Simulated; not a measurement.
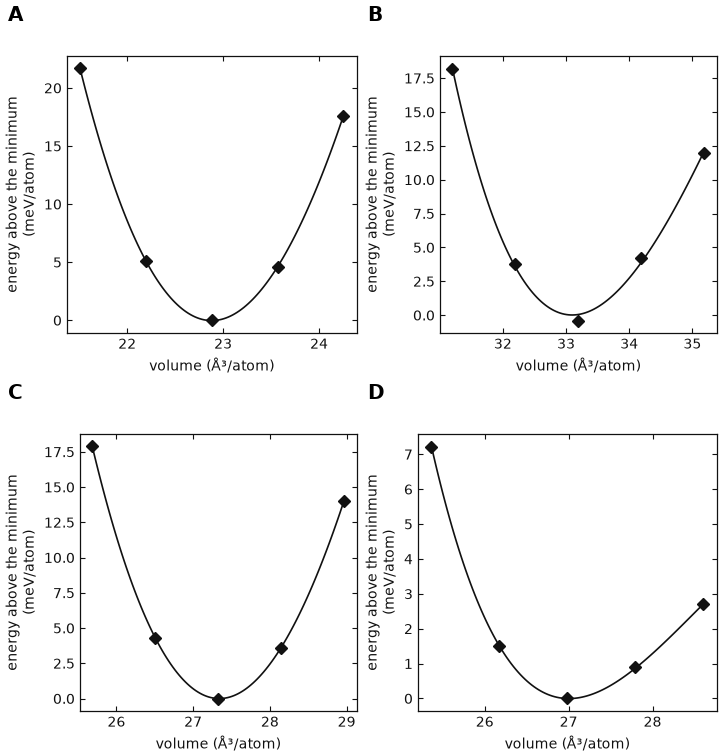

Each panel shows the energy above the minimum against volume for one of these solids: AlAs, F-43m (No. 216); BiTe, R-3m (No. 166); In₂Se₃, P-1 (No. 2); Sn, I4/mmm (No. 139).

Method: third-order Birch-Murnaghan fit to density functional energies at scaled volumes of the given relaxed cell, shape and atoms relaxed at each volume (as far as symmetry leaves them free); energies count from the fitted minimum; plane waves with PAW datasets, Γ-centred k mesh. Level: r2SCAN, no spin polarisation.

Match the panels to the solids.

A is AlAs (energy above the minimum from 0.0 meV/atom to 21.7 meV/atom, V0 22.88 Å³/atom, B0 75.9 GPa); B is BiTe (energy above the minimum from −0.4 meV/atom to 18.2 meV/atom, V0 33.1 Å³/atom, B0 40.6 GPa); C is Sn (energy above the minimum from 0.0 meV/atom to 17.9 meV/atom, V0 27.34 Å³/atom, B0 51.4 GPa); D is In₂Se₃ (energy above the minimum from 0.0 meV/atom to 7.2 meV/atom, V0 27 Å³/atom, B0 15.2 GPa).

For BiTe, limits of the calculation: pressure derivative unusual.

For In₂Se₃, limits of the calculation: a crossing between the sampled k points may be missed; pressure derivative unusual.

Timing: 19 of the runs behind this took 2.7 s to 4.2 min of wall time each (median 52 s), on 1 to 2 threads of various AMD EPYC and Intel Xeon processors. The hosts were shared, and the program was a development build.
